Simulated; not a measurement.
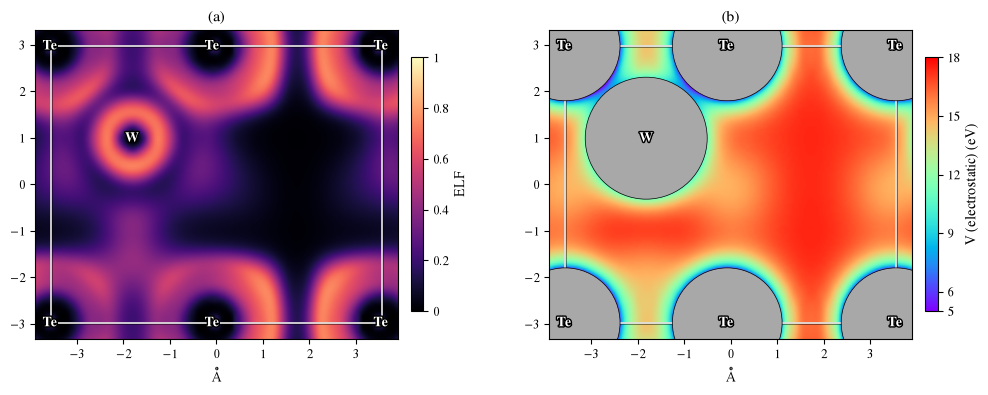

Figure 1: Te2W. (a) electron localisation function; (b) electrostatic potential (local pseudopotential plus Hartree) felt by an electron on the (110) plane of the conventional cell. Grey discs cover the atomic cores in the potential map.

Space group P-6m2; a structure from a database of computed crystals, not necessarily the ambient phase; changed on purpose from its base cell (mode 9 frozen in at +0.000 Å, normal strain along z -0.0467); not relaxed (largest force 1.3 eV/Å); computed pressure about 7 GPa in this cell.

All numbers below come from an electronic-structure code, DFT PBEsol+D3(BJ), scalar-relativistic, plane waves, PAW.

Core electrons are frozen (PAW), and the valence fields are smoothed inside the atomic spheres.

Question: Describe what can be read from this map.

Answer: Atoms in the plane: Te and W.
Te–W (2.64 Å): the ELF is about 0.55 at the midpoint.
The features right at W lie inside the PAW spheres, where the map follows smoothed inner orbitals and isn't to be read closely.
Outside the cores the potential energy rises away from the atoms and is highest about 2.7 Å from the nearest atoms; its zero is arbitrary.

Time and hardware: the PBEsol+D3(BJ) single point behind this (3 atoms in its input) took 14 s of wall time on one thread of Arm Neoverse N1, with a peak memory of 0.34 GiB. Command: `dft run input.yaml --threads 1 --pin off --max-ram 2048MiB --backend cpu --events-out ev --progress --plain --runs-dir out`. The host was shared with other jobs. The program was a development build.
